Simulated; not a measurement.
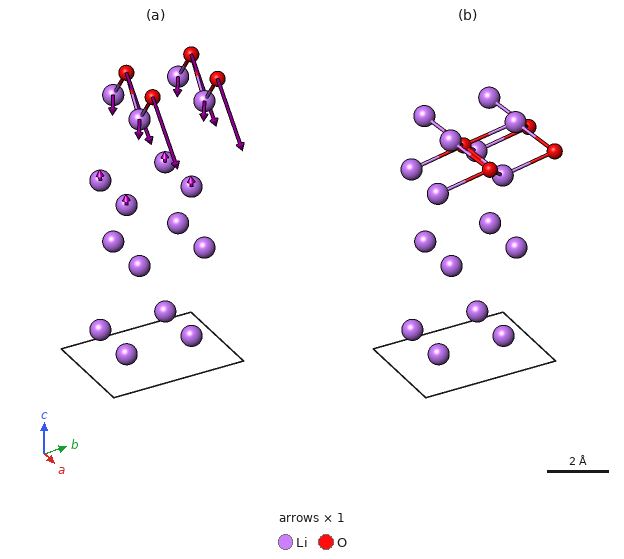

The structure of a slab of composition Li$_{4}$O (cut from the P6_3/mmc phase) before (left) and after (right) a constrained relaxation, at one scale. The purple arrows give the displacements, at their true length.

A ball-and-stick model of the 2 × 2 repeat of the cell, outlined in the plane, without the vacuum, seen slightly off an axis.

Case: O put at a bridge Li-Li site. The slab is the (0 0 1) face of Li with O on it. 2 atoms are held fixed.

Method: DFT r2SCAN, scalar-relativistic, plane waves, PAW.

Input file:
```yaml
crystal:
  lattice:
    - [3.0926129057, 0.0, 0.0]
    - [-1.5463064529, 2.6782813404, 0.0]
    - [0.0, 0.0, 26.5962151022]
  atoms:
    - { symbol: Li, position: [0.6666666667, 0.3333333333, 0.3195943471] }
    - { symbol: Li, position: [0.3333333333, 0.6666666667, 0.4147985591] }
    - { symbol: Li, position: [0.6666666667, 0.3333333333, 0.5115896753] }
    - { symbol: Li, position: [0.3333333333, 0.6666666667, 0.6033286845] }
    - { symbol: O, position: [-0.1666666667, -0.3333333333, 0.6476958998] }
basis:
  ecutwfc: 500
kpoints:
  mp_grid: { grid: [9, 9, 1] }
hamiltonian:
  xc: r2scan
scf:
  occupations: { method: gaussian, width: 0.1 }
output:
  forces: true
  eigenvalues: true
relax:
  adjacent_minimum: "off"
  f_tol: 0.03
  max_steps: 70
  constraints: [{ sites: [0, 1] }]
efield:
  axis: 3
  dipole_correction: true
```

**Describe what moved and what it gained.**

After 22 accepted moves (23 points after the start) the energy has fallen by 5.796 eV per cell of the calculation. The largest force component left free by the constraints goes from 2.2 to 0.0088 eV/Å. 1 step only repeated the SCF at the same geometry. The largest move is that of O5, 2.69 Å at 19° to the normal (−c side). Largest moves by element: O 2.69 Å, Li 0.72 Å. The cell doesn't change. Some distances before and after: Li3–O5 4.322 → 1.913 Å, Li3–O5 (another image) 3.728 → 1.911 Å, Li4–O5 2.927 → 1.902 Å, Li3–Li4 3.023 → 2.231 Å. New near contacts form: Li3–O5 (3.73 → 1.91 Å), Li3–O5 (4.32 → 1.91 Å), Li4–O5 (2.93 → 1.90 Å). Bond angles that change, for instance: O5–Li4–O5 105.3° → 108.8°, Li4–O5–Li4 105.3° → 108.8°. The run took about 7 core-minutes on a shared host.

Limits of the set-up: the periodic images lie only 3.1 Å apart, so the values are limited by the cell's size.
